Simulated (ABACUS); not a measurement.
**Electronic-structure run, with input and output: Bi**

- system: Bi (Im-3m, 1 atom in the cell)
- method: Kohn-Sham DFT of a periodic cell, r2SCAN, SG15 ONCV 1.2 PBE, no spin polarisation (ABACUS 3.10.1)

The structure derives from a Materials Project entry. It belongs to a series of runs on one base structure; here: bands on the converged density.

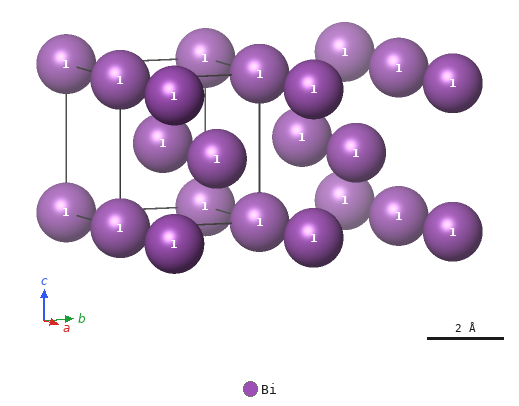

**Figure 1.** The structure as given in the input (spheres-only view of the cell 2 times as large as that of the calculation, set on its symmetry axes, repeated 2 × 2 × 1, seen slightly off an axis; atoms are numbered from 1 in the order of the input).

## Input
```
INPUT_PARAMETERS
suffix              Bi
calculation         nscf
basis_type          lcao
pseudo_dir          ./
orbital_dir         ./
symmetry            -1
dft_functional      MGGA_X_R2SCAN+MGGA_C_R2SCAN
ecutwfc             100.0
pseudo_rcut         10
nspin               1
nbands              18
ks_solver           genelpa
smearing_method     fd
smearing_sigma      0.00367493
scf_thr             1e-07
scf_nmax            100
mixing_type         broyden
mixing_beta         0.7
mixing_tau          1
init_chg            file
out_band            1
```

## File STRU
```
ATOMIC_SPECIES
Bi 208.9804 Bi_ONCV_PBE-1.2.upf

NUMERICAL_ORBITAL
Bi_confined-atom_8au_2s2p2d.orb

LATTICE_CONSTANT
1.8897261246

LATTICE_VECTORS
-1.9814305318 1.9814305318 1.9814305318
1.9814305318 -1.9814305318 1.9814305318
1.9814305318 1.9814305318 -1.9814305318

ATOMIC_POSITIONS
Direct

Bi
0.0
1
0.0000000000 0.0000000000 0.0000000000 1 1 1
```

## File KPT
```
K_POINTS
8
Line
0.00000000 0.00000000 0.00000000 10 // G
0.50000000 -0.50000000 0.50000000 10 // H
0.00000000 0.00000000 0.50000000 10 // N
0.00000000 0.00000000 0.00000000 10 // G
0.25000000 0.25000000 0.25000000 10 // P
0.50000000 -0.50000000 0.50000000 1 // H
0.25000000 0.25000000 0.25000000 10 // P
0.00000000 0.00000000 0.50000000 1 // N
```

Launch command:
```bash
OMP_NUM_THREADS=1 mpirun -np 4 abacus > log
```

## What the program printed
```
ABACUS v3.10.1

               Atomic-orbital Based Ab-initio Computation at UStc

 ------------------------------------------------------------------------------------

 READING GENERAL INFORMATION
                           global_out_dir = OUT.Bi/
                           global_in_card = INPUT
                               pseudo_dir = ./
                              orbital_dir = ./
                                    DSIZE = 4
                                    GSIZE = 1

 READING UNITCELL INFORMATION
                                    ntype = 1
                  lattice constant (Bohr) = 1.88973
              lattice constant (Angstrom) = 1

 READING ATOM TYPE 1
                               atom label = Bi
                      L=0, number of zeta = 2
                      L=1, number of zeta = 2
                      L=2, number of zeta = 2
             number of atom for this type = 1

                        TOTAL ATOM NUMBER = 1
DIRECT COORDINATES
    atom                   x                   y                   z     mag                  vx                  vy                  vz
taud_Bi1            0.0000000000        0.0000000000        0.0000000000  0.0000        0.0000000000        0.0000000000        0.0000000000

                          Volume (Bohr^3) = 209.987
                             Volume (A^3) = 31.1169

 Lattice vectors: (Cartesian coordinate: in unit of a_0)
             -1.98143            +1.98143            +1.98143
             +1.98143            -1.98143            +1.98143
             +1.98143            +1.98143            -1.98143
 Reciprocal vectors: (Cartesian coordinate: in unit of 2 pi/a_0)
                   +0           +0.252343           +0.252343
            +0.252343                  +0           +0.252343
            +0.252343           +0.252343                  +0
 The esolver type has been set to : ksdft_lcao

                PAO radial cut off (Bohr) = 10

 Read in pseudopotential file is Bi_ONCV_PBE-1.2.upf
                     pseudopotential type = NC
          exchange-correlation functional = PBE
                 nonlocal core correction = 0
                        valence electrons = 15
                                     lmax = 3
                           number of zeta = 0
                     number of projectors = 8
                           L of projector = 0
                           L of projector = 0
                           L of projector = 1
                           L of projector = 1
                           L of projector = 2
                           L of projector = 2
                           L of projector = 3
                           L of projector = 3
 XC functional updated to : MGGA_X_R2SCAN+MGGA_C_R2SCAN
          exchange-correlation functional = MGGA_X_R2SCAN+MGGA_C_R2SCAN
     initial pseudo atomic orbital number = 0

 SETUP THE ELECTRONS NUMBER
            electron number of element Bi = 15
      total electron number of element Bi = 15
            AUTOSET number of electrons:  = 15
                           occupied bands = 8
                                   NLOCAL = 18
                                   NBANDS = 18
                                   NBANDS = 18
                                   NLOCAL = 18

%%%%%%%%%%%%%%%%%%%%%%%%%%%%%%%%%%%%%%%%%%%%%%%%%%%%%%%%%%%%%%%%%%%%%%%%%%%%%%%%%%%%%%%%%%%%%%%%%%%%%%%%%%
 Warning: the number of valence electrons in pseudopotential > 5 for Bi: [Xe] 4f14 5d10 6s2 6p3
 Pseudopotentials with additional electrons can yield (more) accurate outcomes, but may be less efficient.
 If you're confident that your chosen pseudopotential is appropriate, you can safely ignore this warning.
%%%%%%%%%%%%%%%%%%%%%%%%%%%%%%%%%%%%%%%%%%%%%%%%%%%%%%%%%%%%%%%%%%%%%%%%%%%%%%%%%%%%%%%%%%%%%%%%%%%%%%%%%%

 SETUP THE PLANE WAVE BASIS
 energy cutoff for charge/potential (unit:Ry) = 400
            fft grid for charge/potential = [ 45, 45, 45 ]
                        fft grid division = [ 3, 3, 3 ]
        big fft grid for charge/potential = [ 15, 15, 15 ]
                                     nbxx = 900
                                     nrxx = 24300

 SETUP PLANE WAVES FOR CHARGE/POTENTIAL
                    number of plane waves = 28483
                         number of sticks = 1259

 PARALLEL PW FOR CHARGE/POTENTIAL
     PROC   COLUMNS(POT)             PW
        1            315           7122
        2            314           7119
        3            315           7121
        4            315           7121
 --------------- sum -------------------
        4           1259          28483
                            number of |g| = 258
                                  max |g| = 36.1685
                                  min |g| = 0.127354

----------- Double Check Mixing Parameters Begin ------------
mixing_type: broyden
mixing_beta: 0.7
mixing_gg0: 1
mixing_gg0_min: 0.1
mixing_ndim: 8
----------- Double Check Mixing Parameters End ------------

 SETUP K-POINTS
                                    nspin = 1
                                   nkstot = 62
K-POINTS DIRECT COORDINATES
 KPOINTS    DIRECT_X    DIRECT_Y    DIRECT_Z  WEIGHT
       1  0.00000000  0.00000000  0.00000000  1.0000
       2  0.05000000 -0.05000000  0.05000000  1.0000
       3  0.10000000 -0.10000000  0.10000000  1.0000
       4  0.15000000 -0.15000000  0.15000000  1.0000
       5  0.20000000 -0.20000000  0.20000000  1.0000
       6  0.25000000 -0.25000000  0.25000000  1.0000
       7  0.30000000 -0.30000000  0.30000000  1.0000
       8  0.35000000 -0.35000000  0.35000000  1.0000
       9  0.40000000 -0.40000000  0.40000000  1.0000
      10  0.45000000 -0.45000000  0.45000000  1.0000
      11  0.50000000 -0.50000000  0.50000000  1.0000
      12  0.45000000 -0.45000000  0.50000000  1.0000
      13  0.40000000 -0.40000000  0.50000000  1.0000
      14  0.35000000 -0.35000000  0.50000000  1.0000
      15  0.30000000 -0.30000000  0.50000000  1.0000
      16  0.25000000 -0.25000000  0.50000000  1.0000
      17  0.20000000 -0.20000000  0.50000000  1.0000
      18  0.15000000 -0.15000000  0.50000000  1.0000
      19  0.10000000 -0.10000000  0.50000000  1.0000
      20  0.05000000 -0.05000000  0.50000000  1.0000
      21  0.00000000  0.00000000  0.50000000  1.0000
      22  0.00000000  0.00000000  0.45000000  1.0000
      23  0.00000000  0.00000000  0.40000000  1.0000
      24  0.00000000  0.00000000  0.35000000  1.0000
      25  0.00000000  0.00000000  0.30000000  1.0000
      26  0.00000000  0.00000000  0.25000000  1.0000
      27  0.00000000  0.00000000  0.20000000  1.0000
      28  0.00000000  0.00000000  0.15000000  1.0000
      29  0.00000000  0.00000000  0.10000000  1.0000
      30  0.00000000  0.00000000  0.05000000  1.0000
[... 32 further k points ...]

           k-point number in this process = 62
       minimum distributed K point number = 62

[... K-POINTS CARTESIAN COORDINATES: 62 rows ...]

[... K-POINTS DIRECT COORDINATES: 62 rows ...]

 SETUP PLANE WAVES FOR WAVE FUNCTIONS
     energy cutoff for wavefunc (unit:Ry) = 100
              fft grid for wave functions = [ 45, 45, 45 ]
                    number of plane waves = 4537
                         number of sticks = 375

 PARALLEL PW FOR WAVE FUNCTIONS
     PROC   COLUMNS(POT)             PW
        1             94           1135
        2             93           1134
        3             94           1134
        4             94           1134
 --------------- sum -------------------
        4            375           4537

 SET NONLOCAL PSEUDOPOTENTIAL PROJECTORS
 max number of nonlocal projetors among all species is 8

 -------------------------------------------
 NONSELF-CONSISTENT
 -------------------------------------------

 SETUP SEARCHING RADIUS FOR PROGRAM TO SEARCH ADJACENT ATOMS
                  longest orb rcut (Bohr) = 8
   longest nonlocal projector rcut (Bohr) = 3.76
                     search radius (Bohr) = 23.5
              searching radius is (Bohr)) = 23.5
         searching radius unit is (Bohr)) = 1.89
                         PeriodicBoundary = 1
                        Radius(unit:lat0) = 12.4
                                   glayer = [ 6, 6, 6 ]
                             glayer_minus = [ 5, 5, 5 ]

Find the coordinate range of the input atom(unit:lat0).
                                  min_tau = [ -29.7, -29.7, -29.7 ]
                                  max_tau = [ 29.7, 29.7, 29.7 ]
                                BoxNumber = [ 11, 11, 11 ]

 SETUP EXTENDED REAL SPACE GRID FOR GRID INTEGRATION
                          real space grid = [ 45, 45, 45 ]
                 big cell numbers in grid = [ 15, 15, 15 ]
             meshcell numbers in big cell = [ 3, 3, 3 ]
                        extended fft grid = [ 23, 23, 23 ]
                dimension of extened grid = [ 62, 62, 62 ]
                            UnitCellTotal = 125
              Atom number in sub-FFT-grid = 1
    Local orbitals number in sub-FFT-grid = 18
                                ParaV.nnr = 12069
                                 init_chg = file
 try to read charge from file
 Read in the charge density: OUT.Bi//Bi-CHARGE-DENSITY.restart
 try to read kinetic energy density from file
 Read in the kinetic energy density: OUT.Bi//Bi-TAU-DENSITY.restart

 LCAO ALGORITHM --------------- ION=   1  ELEC=   1--------------------------------
[... levels at 62 k points of this process ...]

 Density error is 0.00000000000
----------------------------------------------------------
     Energy           Rydberg                 eV
----------------------------------------------------------
 E_KohnSham     -135.2164850887      -1839.7146607386
 E_KS(sigma->0) -135.2163838682      -1839.7132835629
 E_Harris       -135.2164850887      -1839.7146607386
 E_band         -5.4844963106        -74.6204004843
 E_one_elec     -36.9388271669       -502.5785269067
 E_Hartree      26.1051035165        355.1781547046
 E_xc           -15.0411363371       -204.6451585790
 E_Ewald        -109.3414226603      -1487.6663756060
 E_entropy(-TS) -0.0002024410        -0.0027543514
 E_descf        0.0000000000         0.0000000000
 E_exx          0.0000000000         0.0000000000
 E_Fermi        0.8574663089         11.6664276438
----------------------------------------------------------

 charge density convergence is achieved
 final etot is -1839.7146607 eV
 EFERMI = 11.666427644 eV

 STATE ENERGY(eV) AND OCCUPATIONS    NSPIN == 1
 1/62 kpoint (Cartesian) = 0.0000 0.0000 0.0000 (893 pws)
       1       -10.5885      0.0322581
       2       -10.5885      0.0322581
       3       -10.5885      0.0322581
       4       -10.4323      0.0322581
       5       -10.4323      0.0322581
       6       -2.12009      0.0322581
       7        17.2803    5.58362e-51
       8        17.2803    5.58362e-51
       9        17.2803    5.58362e-51
      10        21.8827        0.00000
      11        24.9385        0.00000
      12        24.9385        0.00000
      13        24.9385        0.00000
      14        27.4118        0.00000
      15        27.4118        0.00000
      16        61.3163        0.00000
      17        61.3163        0.00000
      18        61.3163        0.00000

 2/62 kpoint (Cartesian) = 0.0000 0.025234 0.0000 (889 pws)
       1       -10.5844      0.0322581
       2       -10.5844      0.0322581
       3       -10.5828      0.0322581
       4       -10.4363      0.0322581
       5       -10.4319      0.0322581
       6       -2.02717      0.0322581
       7        16.5337    1.70454e-44
       8        16.9886    1.90792e-48
       9        16.9886    1.90792e-48
      10        22.6348        0.00000
      11        25.0212        0.00000
      12        25.0212        0.00000
      13        25.0260        0.00000
      14        26.5781        0.00000
      15        27.7981        0.00000
      16        60.7051        0.00000
      17        60.7051        0.00000
      18        67.2978        0.00000

 3/62 kpoint (Cartesian) = 0.0000 0.050469 0.0000 (891 pws)
       1       -10.5721      0.0322581
       2       -10.5721      0.0322581
       3       -10.5665      0.0322581
       4       -10.4477      0.0322581
       5       -10.4319      0.0322581
       6       -1.74998      0.0322581
       7        15.0723    8.42921e-32
       8        16.2141    1.01881e-41
       9        16.2141    1.01881e-41
      10        24.0077        0.00000
      11        24.6429        0.00000
      12        25.2027        0.00000
      13        25.2027        0.00000
      14        25.2949        0.00000
      15        28.9986        0.00000
      16        53.8176        0.00000
      17        53.8176        0.00000
      18        54.4239        0.00000

 4/62 kpoint (Cartesian) = 0.0000 0.075703 0.0000 (894 pws)
       1       -10.5518      0.0322581
       2       -10.5518      0.0322581
       3       -10.5412      0.0322581
       4       -10.4656      0.0322581
       5       -10.4358      0.0322581
       6       -1.29594      0.0322581
       7        13.5834    7.21469e-19
       8        15.1681    1.24070e-32
       9        15.1681    1.24070e-32
      10        22.5357        0.00000
      11        25.1992        0.00000
      12        25.3298        0.00000
      13        25.3298        0.00000
      14        25.7658        0.00000
      15        31.1255        0.00000
      16        40.3762        0.00000
      17        45.4728        0.00000
      18        45.4728        0.00000

 5/62 kpoint (Cartesian) = 0.0000 0.10094 0.0000 (888 pws)
       1       -10.5242      0.0322581
       2       -10.5242      0.0322581
       3       -10.5092      0.0322581
       4       -10.4884      0.0322581
       5       -10.4476      0.0322581
       6      -0.681091      0.0322581
       7        12.2787    1.54973e-07
       8        14.0481    6.62905e-23
       9        14.0481    6.62905e-23
      10        20.7348    5.52062e-81
      11        25.5191        0.00000
      12        25.5191        0.00000
      13        26.0050        0.00000
      14        26.4763        0.00000
      15        33.4733        0.00000
      16        34.5136        0.00000
      17        43.1180        0.00000
      18        43.1180        0.00000

 6/62 kpoint (Cartesian) = 0.0000 0.12617 0.0000 (881 pws)
       1       -10.5139      0.0322581
       2       -10.4907      0.0322581
       3       -10.4907      0.0322581
       4       -10.4738      0.0322581
       5       -10.4694      0.0322581
       6      0.0648042      0.0322581
       7        11.2281      0.0322530
       8        12.9867    1.09822e-13
       9        12.9867    1.09822e-13
      10        19.3297    8.83461e-69
      11        25.7108        0.00000
      12        26.0896        0.00000
      13        26.0896        0.00000
      14        27.4857        0.00000
      15        31.0674        0.00000
      16        38.2870        0.00000
      17        44.5958        0.00000
      18        44.5958        0.00000

[... levels at 56 further k points ...]

 --------------------------------------------
 !FINAL_ETOT_IS -1839.714660738626 eV
 --------------------------------------------

 Output bands in file: OUT.Bi/BANDS_1.dat
```

## Standard output
```
ABACUS v3.10.1

               Atomic-orbital Based Ab-initio Computation at UStc

 dft_functional readin is: MGGA_X_R2SCAN+MGGA_C_R2SCAN
 dft_functional in pseudopot file is: PBE
 Please make sure this is what you need

%%%%%%%%%%%%%%%%%%%%%%%%%%%%%%%%%%%%%%%%%%%%%%%%%%%%%%%%%%%%%%%%%%%%%%%%%%%%%%%%%%%%%%%%%%%%%%%%%%%%%%%%%
 Warning: the number of valence electrons in pseudopotential > 5 for Bi: [Xe] 4f14 5d10 6s2 6p3
 Pseudopotentials with additional electrons can yield (more) accurate outcomes, but may be less efficient.
 If you're confident that your chosen pseudopotential is appropriate, you can safely ignore this warning.
%%%%%%%%%%%%%%%%%%%%%%%%%%%%%%%%%%%%%%%%%%%%%%%%%%%%%%%%%%%%%%%%%%%%%%%%%%%%%%%%%%%%%%%%%%%%%%%%%%%%%%%%%

 UNIFORM GRID DIM        : 45 * 45 * 45
 UNIFORM GRID DIM(BIG)   : 15 * 15 * 15
func,idMGGA_X_R2SCAN 497
func,idMGGA_C_R2SCAN 498
 ---------------------------------------------------------
 ---------------------------------------------------------
 SPIN    KPOINTS         PROCESSORS  THREADS     NBASE
 1       62              4           4           18
 ---------------------------------------------------------
 Use Systematically Improvable Atomic bases
 ---------------------------------------------------------
 ELEMENT ORBITALS        NBASE       NATOM       XC
 Bi      2s2p2d-8au      18          1
 ---------------------------------------------------------
 Initial plane wave basis and FFT box
 ---------------------------------------------------------
 -------------------------------------------
 NONSELF-CONSISTENT :
 -------------------------------------------
 START CHARGE      : file
 ITER       ETOT/eV          EDIFF/eV         DRHO         DKIN     TIME/s
 GE1     -1.83971466e+03   0.00000000e+00   0.0000e+00   0.0000e+00   0.39
```

## Results in brief

| quantity | value |
| --- | --- |
| outcome | converged |
| space group (tolerance 0.01 Å) | Im-3m (229) |
| electrons treated | 15 |
| Fermi energy of the self-consistent step | 12.143 eV |
| hardware | 4 threads of Intel Xeon (Granite Rapids), 16 GiB of memory available, shared host |
| wall time | 0.79 s (CPU time 2.8 s) |
| peak memory | 0.4 GiB |

## Notes

Points of doubt noted for this run: home made orbitals. Spin–orbit coupling is left out, which matters for Bi.
